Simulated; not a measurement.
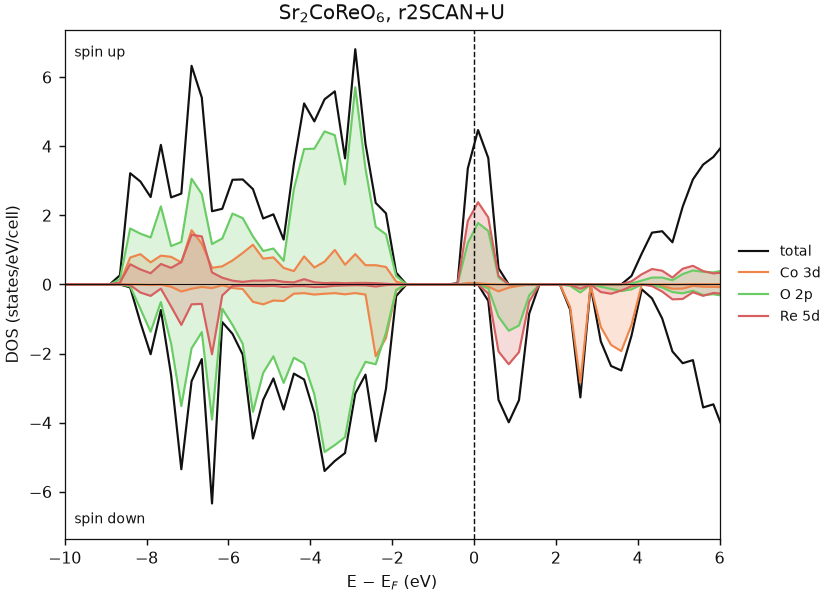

Density of states. Energies are counted from the Fermi level. The partial curves are projected on Löwdin-orthogonalised atomic shells; they sum to less than the total at higher energies, where shells without a projector contribute. Spin-down states are drawn negative.

Structure: Sr2CoReO6, space group I4/m, 10 atoms in the cell, a database entry, rescaled.

Level of theory: DFT with r2SCAN, PAW plane waves, U = 3.82 eV, J = 0.58 eV on Co d, spin-polarised, 5×5×5 k mesh.

### What is the density of states at the Fermi level?

It is a half-metal: only one spin has states at the Fermi level. The density of states at the Fermi level isn't well fixed here: it changes fast, and within 0.3 eV it runs from 1.4 to 4.5 per eV and cell.

### Where is the centre of the Co 3d band?

Over the range shown, the centre of the Co 3d weight lies 2.7 eV below the Fermi level, and about 70 % of the shell is filled. The centres of the two spins are 5.5 eV apart (the exchange splitting).

### What carries the states at the Fermi level?

By projected weight, the states within 0.3 eV of the Fermi level are Re 5d (55 %) and O 2p (40 %).

### Is the cell magnetic? Give the net moment.

The two spin channels differ: the cell has a net moment of 4.0 μB, with spin up in the majority.

This magnetic state lies 5 meV an atom above the lowest one found. Spin-orbit coupling is left out, which matters for Re.

The run behind this (10 atoms in its input) took 79 s on 2 threads (processor not recorded). The program was a development build.
